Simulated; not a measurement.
Single-point calculation, with input and output: Ga2O3 (part 1 of 2)

The run: single-point calculation of Ga2O3 (C2/m, 10 atoms in the cell). Method and program: DFT, PBE0, plane waves, PAW, no spin polarisation.

The structure derives from an entry of the Crystallography Open Database. The geometry comes from this level: r2SCAN.

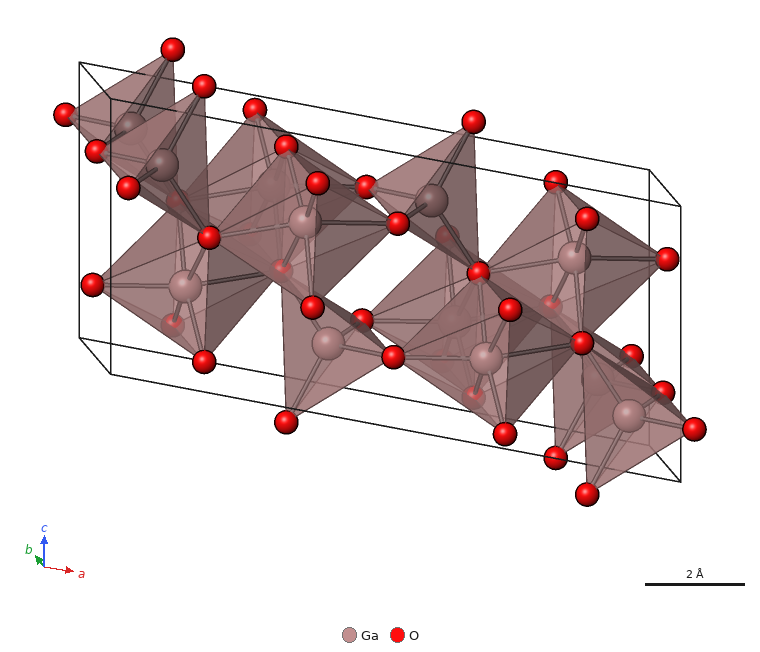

The structure (polyhedral view of the cell 2 times as large as that of the calculation, set on its symmetry axes, seen slightly off an axis; polyhedra are completed across the faces of the cell).

## Results in brief

```json
{"quantity": "outcome", "value": "converged"}
{"quantity": "space group (tolerance 0.01 Å)", "value": "C2/m (12)"}
{"quantity": "electrons treated", "value": "88"}
{"quantity": "free energy", "value": "−18542.1318 eV"}
{"quantity": "Fermi energy", "value": "6.438 eV"}
{"quantity": "gap on the k-point mesh", "value": "4.91 eV"}
{"quantity": "pressure", "value": "0.08 GPa"}
{"quantity": "largest force (length of the vector)", "value": "0.055 eV/Å"}
{"quantity": "hardware", "value": "8 threads of Arm Neoverse V2, 24 GiB of memory available, shared host"}
{"quantity": "wall time", "value": "2.3 min (CPU time 16 min)"}
{"quantity": "peak memory", "value": "5.3 GiB"}
```

## Remarks

Warnings of the run: the exchange loop's threshold is looser than advised for the stress; the SCF threshold is looser than advised for the printed stress.

## The input
```yaml
crystal:
  lattice:
    - [6.1273162895, -1.5195702935, 0.0024226343]
    - [6.1273162895, 1.5195702935, 0.0024226343]
    - [-1.3883630842, 0.0, 5.6399861679]
  atoms:
    - { symbol: Ga, position: [0.0905077032, 0.0905077032, 0.7947690566] }
    - { symbol: Ga, position: [0.9094922968, 0.9094922968, 0.2052309434] }
    - { symbol: Ga, position: [0.6587425303, 0.6587425303, 0.3144411415] }
    - { symbol: Ga, position: [0.3412574697, 0.3412574697, 0.6855588585] }
    - { symbol: O, position: [0.1642078125, 0.1642078125, 0.1091294874] }
    - { symbol: O, position: [0.8357921875, 0.8357921875, 0.8908705126] }
    - { symbol: O, position: [0.1733453342, 0.1733453342, 0.5635363167] }
    - { symbol: O, position: [0.8266546658, 0.8266546658, 0.4364636833] }
    - { symbol: O, position: [0.4962966931, 0.4962966931, 0.2562516322] }
    - { symbol: O, position: [0.5037033069, 0.5037033069, 0.7437483678] }
kpoints:
  mp_grid: { grid: [6, 6, 4] }
  band_path:
    path:
      - [0.0, 0.0, 0.0]
      - [-0.2663044742, 0.2663044742, 0.0]
      - [-0.7336955258, -0.2663044742, 0.0]
      - [-0.5, -0.5, 0.0]
      - [-0.5, -0.5, 0.5]
      - [-0.7419048164, -0.2580951836, 0.5]
      - [-0.2580951836, 0.2580951836, 0.5]
      - [0.0, 0.0, 0.5]
      - [-0.5, 0.0, 0.5]
      - [-0.5483809633, -0.4516190367, 0.5]
    npoints: 1
hamiltonian:
  xc: pbe0
scf:
  occupations: { method: fixed }
  n_extra_bands: 6
output:
  forces: true
  stress: true
  eigenvalues: true
  write_density: true
  write_potential: true
  elf: true
  volumetric_format: npy
```

Command:
```bash
dft run input.yaml --threads 8 --pin off --max-ram 20275MiB --backend cpu --events-out ev --progress --plain --runs-dir out
```

## The program's output
```
Warning: output.stress: scf.convergence.dr2_threshold = 1e-7 eV (the SCF's general default) is looser than the 1e-9 eV advised for a printed stress (1e-10 eV for each atom of the cell: 10). What an SCF threshold leaves in a stress goes as its square root, and in the free energy as the threshold itself, and one threshold admits the most on a small cell: of the crystals measured, under no hybrid functional and no lock of the moments, on runs that ended without the residual-converged pass, on stresses that held no estimate of that error, the worst erred by over 100 MPa in a component at 1e-7 eV an atom and by under 5 at 1e-10. Set scf.convergence.dr2_threshold to 1e-9 eV or tighter. The threshold is an SCF's pass mark: one that does not reach it within its budget of iterations ends unconverged, or closes short of it on a stop that the run arms, and scf.convergence.dr2_threshold's page says what that costs each kind of run
Warning: output.stress: scf.exx.energy_threshold = 1e-6 eV is looser than the 1e-7 eV advised for a stress under a hybrid functional (1e-8 eV for each atom of the cell: 10). Every SCF of the exchange loop can meet its threshold on dr2 while the loop round them stops early: no threshold on dr2 bounds what that leaves in the stress. Set scf.exx.energy_threshold to 1e-7 eV or tighter. The threshold is the loop's pass mark: a loop that does not reach it within its budget of cycles ends unconverged, and scf.exx.energy_threshold's page has the law
basis.fft_grid_basis auto: the FFT boxes are laid along the combinations [[1, -1, 0], [0, 1, 0], [0, 0, 1]] of the cell's own vectors, 3.039, 6.313 and 5.808 Å long. The dense box has 24×45×40 points. Along the cell's own vectors, as sized, it would have 45×45×40, 1.88 times as many. Of the 4 symmetry operations that the crystal satisfies within crystal.symmetry.tolerance (time reversal apart; of a slab, those that keep its plane) the dense box along the cell's own vectors carries 4, and the one as laid loses 2 of those. basis.fft_grid_basis: typed keeps the cell's own vectors: state it where this run's energies or levels are differenced outside the engine with another run's, or held beside a run that keeps those vectors. Those combinations have planes normal to reciprocal vector 3, as the cell's own vectors have. Each planar average written beside output.write_density, output.write_potential has a row for each plane of the box: 40. The volumetric files lie along those combinations, not along the cell's own vectors: a cube or XSF file states them, and fields.json those of NumPy files.
scf.n_extra_bands = 6 over 44 filled bands (N_el = 88.0): the run solves 50 bands
Engine: dft, aarch64-unknown-linux-gnu
Pseudopotentials: kind: paw
Pseudopotential: Ga, paw, valence charge 13, recommended cutoff 420 eV (normal), Ga.paw
Pseudopotential: O, paw, valence charge 6, recommended cutoff 420 eV (normal), O.paw
Functional definition: PBE0
  parameter a = 0.25
  parameter kappa = 0.804
  parameter beta = 0.06672455060314922
  exchange = (1 - a)*pbe_x(kappa = kappa, mu = beta*pi^2/3) + a*exact_x
  correlation = pbe_c(beta = beta)
davidson cushion auto → on  (no smearing: the cushion is to keep the highest requested band from converging to the state above it; pin scf.eigensolver.cushion to override)
Crystal: 10 atoms, lattice volume = 105.037 Å³
Basis set: ecut = 420 eV, 2041 PW (Γ), FFT grids on a1−a2, a2, a3, exchange–correlation on 48×90×80 points (8 copies of the dense FFT grid, shifted against one another)
Bands: 50, of which v1, the nominal top of the filled ones, is band 44 counted from 1 (43 counted from 0)
Symmetry: 4 space group operations
Space group: C2/m (ITA 12), of the structure as read, at distance tolerance 4.7e-5 Å
k-points: 47 of 144
Non-local potential: Ga, projectors of the file, l = 0: 2, l = 1: 2, l = 2: 3, l = 3: 1
Non-local potential: O, projectors of the file, l = 0: 2, l = 1: 2, l = 2: 1
PAW form: soft (Blöchl's): semilocal exchange-correlation on the pseudo side does not see the compensation charge
PAW frozen core: Ga, regenerated for the run's functional, and the local potential with it (the file was generated under x = pbe(κ = 0.804, μ = 0.2195149727645171), c = pbe(β = 0.06672455060314922))
PAW frozen core: O, regenerated for the run's functional, and the local potential with it (the file was generated under x = pbe(κ = 0.804, μ = 0.2195149727645171), c = pbe(β = 0.06672455060314922))
PAW one-centre angular grid: Ga, 590 points (default); XC on 64 Gauss nodes
PAW one-centre angular grid: O, 110 points (default); XC on 64 Gauss nodes
Initial density: superposition of atomic densities (neutral atoms: chi_scale 0, normalization atom), corrected by the library's trained network
Initial wavefunctions: pseudopotential atomic-orbital guess
Functional: x = pbe(κ = 0.804, μ = 0.2195149727645171), c = pbe(β = 0.06672455060314922), warm-up for x = 0.75 pbe(κ = 0.804, μ = 0.2195149727645171) + 0.25 exact, c = pbe(β = 0.06672455060314922)
SCF iter   1: F=—  HF=-18540.023254 eV  |F-HF|=—  |Δ(HF+E_count)|=         —  Δρ=1.18e-3  dr2=4.96e-4  ethr=1.77e-3  ⟨swp⟩=2.0  Hψ=15752  notcnv=0
preconditioner: auto → none  [insulator: Δε(μ)=2.382 eV  Ē_g=16.433 eV  n_scr=34 (ndim 8)  ℏωp=34.0 eV  f_vac=0.015]
SCF iter   2: F=-18540.024908 eV  HF=-18540.024574 eV  |F-HF|=3.34e-4  |Δ(HF+E_count)|=   1.32e-3  Δρ=5.58e-4  dr2=1.18e-4  ethr=5.64e-7  ⟨swp⟩=5.1  Hψ=9449  notcnv=0
SCF 1 stopped early in 2 iterations: F = -18540.024908 eV  dr2 = 1.18e-4
  greatest PAW one-centre occupation: 0.998 electrons in one spin orbital (limit 2), on the Ga atom at site 3 (counted from 0), in its partial waves of l = 2
Initial density: handed on by an earlier stage of this run
Initial wavefunctions: those handed on with the density
Functional: x = 0.75 pbe(κ = 0.804, μ = 0.2195149727645171) + 0.25 exact, c = pbe(β = 0.06672455060314922)
Frozen-core exchange: fock
SCF iter   1: F=—  HF=-18542.122837 eV  |F-HF|=—  |Δ(HF+E_count)|=         —  Δρ=1.59e-2  dr2=1.13e-1  ethr=1.34e-6  ⟨swp⟩=7.5  Hψ=12643  notcnv=0
preconditioner: auto → none  [insulator: Δε(μ)=4.828 eV  Ē_g=20.358 eV  n_scr=34 (ndim 8)  ℏωp=34.0 eV  f_vac=0.015]
SCF iter   2: F=—  HF=-18542.076621 eV  |F-HF|=—  |Δ(HF+E_count)|=   4.62e-2  Δρ=5.38e-3  dr2=1.79e-2  ethr=1.34e-6  ⟨swp⟩=4.0  Hψ=9868  notcnv=0
SCF iter   3: F=—  HF=-18542.134381 eV  |F-HF|=—  |Δ(HF+E_count)|=   5.78e-2  Δρ=4.34e-3  dr2=9.35e-3  ethr=1.34e-6  ⟨swp⟩=4.0  Hψ=9669  notcnv=0
SCF iter   4: F=—  HF=-18542.132298 eV  |F-HF|=—  |Δ(HF+E_count)|=   2.08e-3  Δρ=1.23e-3  dr2=6.95e-4  ethr=1.34e-6  ⟨swp⟩=3.1  Hψ=7518  notcnv=0
SCF iter   5: F=—  HF=-18542.133563 eV  |F-HF|=—  |Δ(HF+E_count)|=   1.26e-3  Δρ=7.56e-4  dr2=4.70e-4  ethr=5.90e-7  ⟨swp⟩=3.8  Hψ=6380  notcnv=0
iter 6 solved again at ethr=3.47e-8 eV; its pass at ethr=5.06e-7 eV (dr2=3.05e-5 eV) is discarded
SCF iter   6: F=—  HF=-18542.133441 eV  |F-HF|=—  |Δ(HF+E_count)|=   1.22e-4  Δρ=1.72e-4  dr2=3.67e-5  ethr=3.47e-8  ⟨swp⟩=2.1  Hψ=11543  notcnv=0
SCF iter   7: F=-18542.133429 eV  HF=-18542.133431 eV  |F-HF|=2.30e-6  |Δ(HF+E_count)|=   9.95e-6  Δρ=3.95e-5  dr2=7.21e-6  ethr=3.47e-8  ⟨swp⟩=3.0  Hψ=5941  notcnv=0
SCF 2 stopped early in 7 iterations: F = -18542.133429 eV  dr2 = 7.21e-6
  Residual-converged pass: ⟨swp⟩=4.0  Hψ=7980  notcnv=0  max |occ|·‖R‖ = 6.2e-6 eV (tolerance 6.7e-6 eV)  dr2=7.21e-6  dr2_onsite=1.22e-7  max |Δocc| = 0.0e0
hybrid outer 1: dexx = +6.279e-2 eV, tail = 2.26e-4 eV
Frozen-core exchange: fock
SCF iter   1: F=—  HF=-18542.131761 eV  |F-HF|=—  |Δ(HF+E_count)|=         —  Δρ=4.33e-5  dr2=2.17e-6  ethr=1.29e-6  ⟨swp⟩=3.3  Hψ=5466  notcnv=0
preconditioner: auto → none  [insulator: Δε(μ)=4.906 eV  Ē_g=20.279 eV  n_scr=34 (ndim 8)  ℏωp=34.0 eV  f_vac=0.020]
SCF iter   2: F=—  HF=-18542.131772 eV  |F-HF|=—  |Δ(HF+E_count)|=   1.09e-5  Δρ=3.31e-5  dr2=7.30e-7  ethr=1.76e-9  ⟨swp⟩=5.2  Hψ=9971  notcnv=0  defer=7
SCF iter   3: F=—  HF=-18542.131772 eV  |F-HF|=—  |Δ(HF+E_count)|=   9.48e-8  Δρ=9.49e-6  dr2=9.28e-8  ethr=6.53e-10  ⟨swp⟩=3.1  Hψ=6189  notcnv=0  defer=1
SCF iter   4: F=—  HF=-18542.131772 eV  |F-HF|=—  |Δ(HF+E_count)|=   4.99e-7  Δρ=5.21e-6  dr2=3.02e-8  ethr=2.91e-11  ⟨swp⟩=5.4  Hψ=9122  notcnv=0  defer=11
SCF iter   5: F=-18542.131772 eV  HF=-18542.131772 eV  |F-HF|=4.04e-10  |Δ(HF+E_count)|=   1.31e-8  Δρ=7.91e-7  dr2=1.46e-9  ethr=2.91e-11  ⟨swp⟩=3.1  Hψ=7099  notcnv=0
SCF 3 converged in 5 iterations: F = -18542.131772 eV  dr2 = 1.46e-9
  Residual-converged pass: ⟨swp⟩=2.9  Hψ=5196  notcnv=0  max |occ|·‖R‖ = 9.8e-7 eV (tolerance 9.9e-7 eV)  dr2=1.47e-9  dr2_onsite=1.22e-10  max |Δocc| = 0.0e0
hybrid outer 2: dexx = +3.673e-6 eV, tail = 9.07e-8 eV, Δε = 2.94e-3 eV (about 7.37e-5 eV left of the loop's levels), ΔF = 6.01e-3 eV/Å (tail 7.69e-4)
Frozen-core exchange: fock
SCF iter   1: F=—  HF=-18542.131772 eV  |F-HF|=—  |Δ(HF+E_count)|=         —  Δρ=3.29e-6  dr2=5.87e-9  ethr=5.15e-10  ⟨swp⟩=4.9  Hψ=5602  notcnv=0
SCF iter   2: F=-18542.131772 eV  HF=-18542.131772 eV  |F-HF|=8.37e-11  |Δ(HF+E_count)|=   1.49e-9  Δρ=8.04e-7  dr2=5.64e-10  ethr=6.28e-12  ⟨swp⟩=4.0  Hψ=8512  notcnv=0
SCF 4 converged in 2 iterations: F = -18542.131772 eV  dr2 = 5.64e-10
  Residual-converged pass: ⟨swp⟩=2.0  Hψ=3976  notcnv=0  max |occ|·‖R‖ = 1.4e-6 eV (tolerance 1.6e-6 eV)  dr2=5.65e-10  dr2_onsite=1.53e-10  max |Δocc| = 0.0e0
```

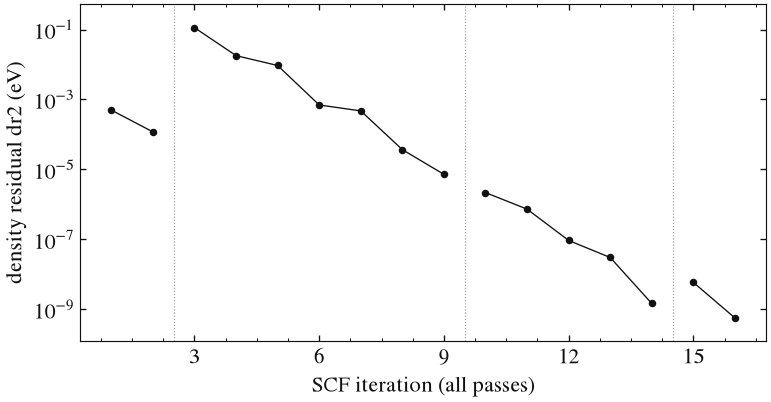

Convergence of the self-consistent field: density residual dr2 against the SCF iteration. The run starts with a semilocal functional; after that each stretch between dotted lines is one SCF of the hybrid functional between two exact rebuilds of the exchange operator by the outer loop. Early passes are stopped at a loose threshold. The passes take 2, 7, 5 and 2 iterations.
